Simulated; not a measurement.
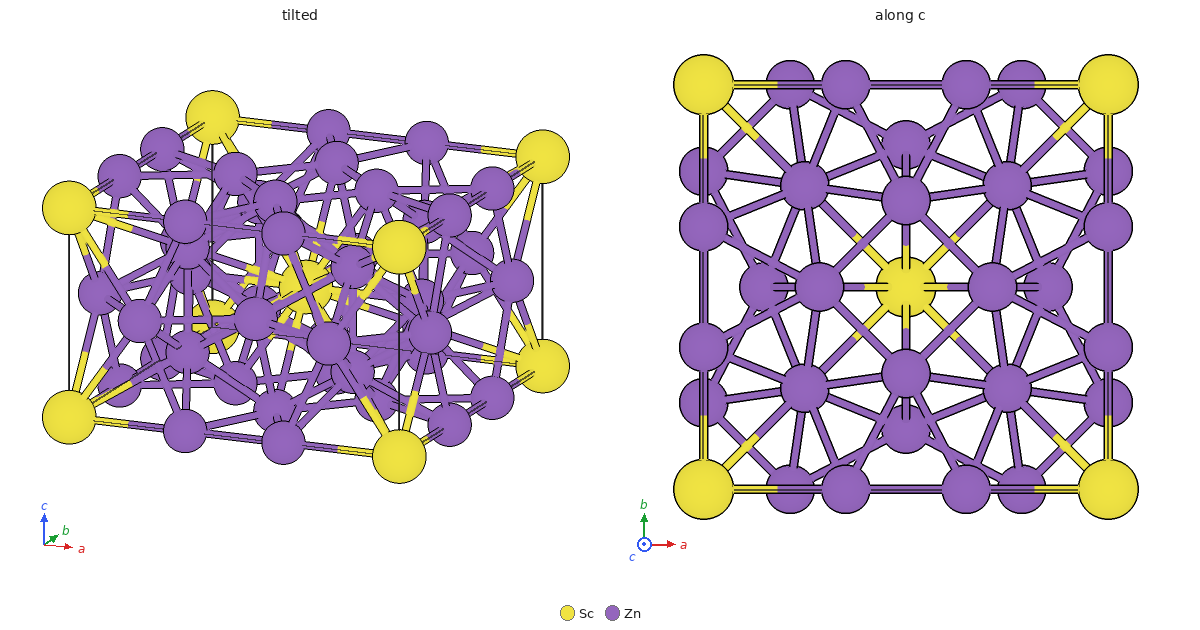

Figure: ball-and-stick view slightly off an axis and along the c axis. Thin lines show the conventional unit cell, with boundary atoms drawn in all their periodic places.

Give a description of the structure.

Chemical formula ScZn12. Its lattice is body-centred tetragonal, its space group I4/mmm (No. 139). Content of the cell: 2 Sc, 24 Zn (Z = 2). With all contacts inside bonding distance counted, the coordination numbers are Sc 20 and Zn 10 to 12 (mean 11.3).

The cell started as a structure as deposited in the Crystallography Open Database. The geometry comes from a coarse first relaxation with DFT PBE, scalar-relativistic, plane waves, PAW.

The PBE cell relaxation behind this (13 atoms in its input) took 77 s on one thread of Arm Neoverse V2, with a peak memory of 0.58 GiB. The host was shared, so the time is rough. The program was a development build.
